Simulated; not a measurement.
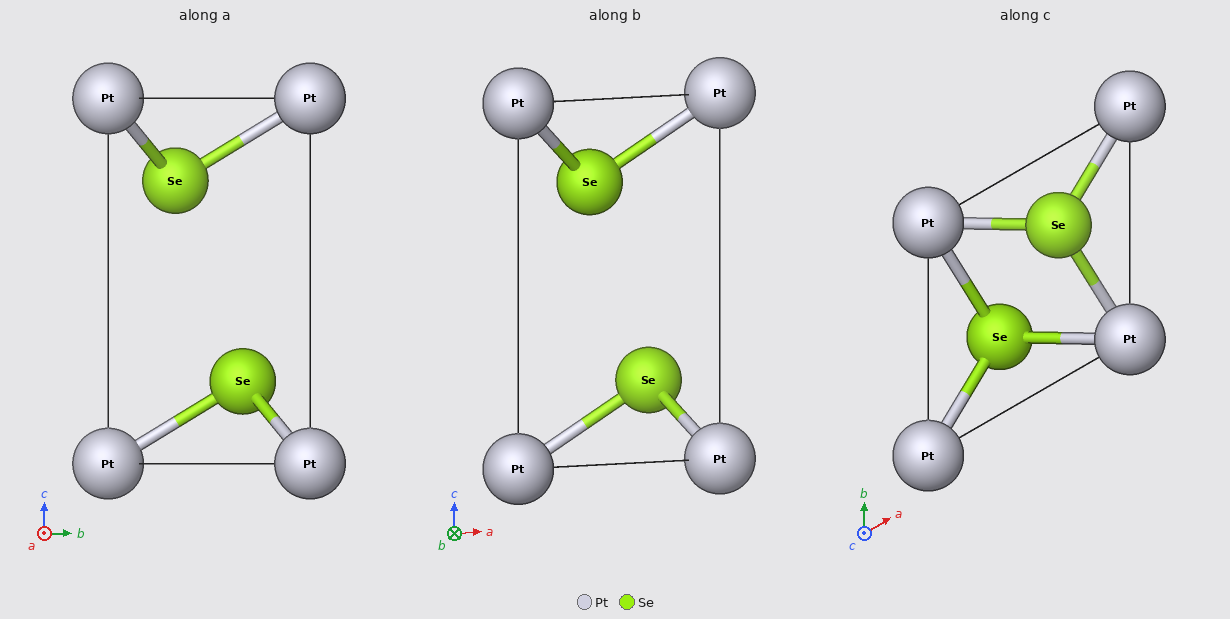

The crystal in a ball-and-stick representation, seen along the a axis, along the b axis and along the c axis. The box is the conventional unit cell; atoms on or close to its faces, edges and corners are drawn wherever they repeat.

The composition is PtSe₂.

### What does the coordination shell of Se look like?

Three Pt in a trigonal pyramidal arrangement.

### How far does the bonding extend?

The bonds build PtSe2 layers parallel to (001).

Origin of the cell: a structure listed in the Materials Project. The cell was then strained or its atoms displaced on purpose. It went into a calculation with the program.

The run behind this (3 atoms in its input, 2 SCF iterations) needed 3.3 min on one thread of Intel Xeon at 2.7 GHz, with a peak memory of 1.1 GiB. The host was shared with other jobs. The program was a development build.
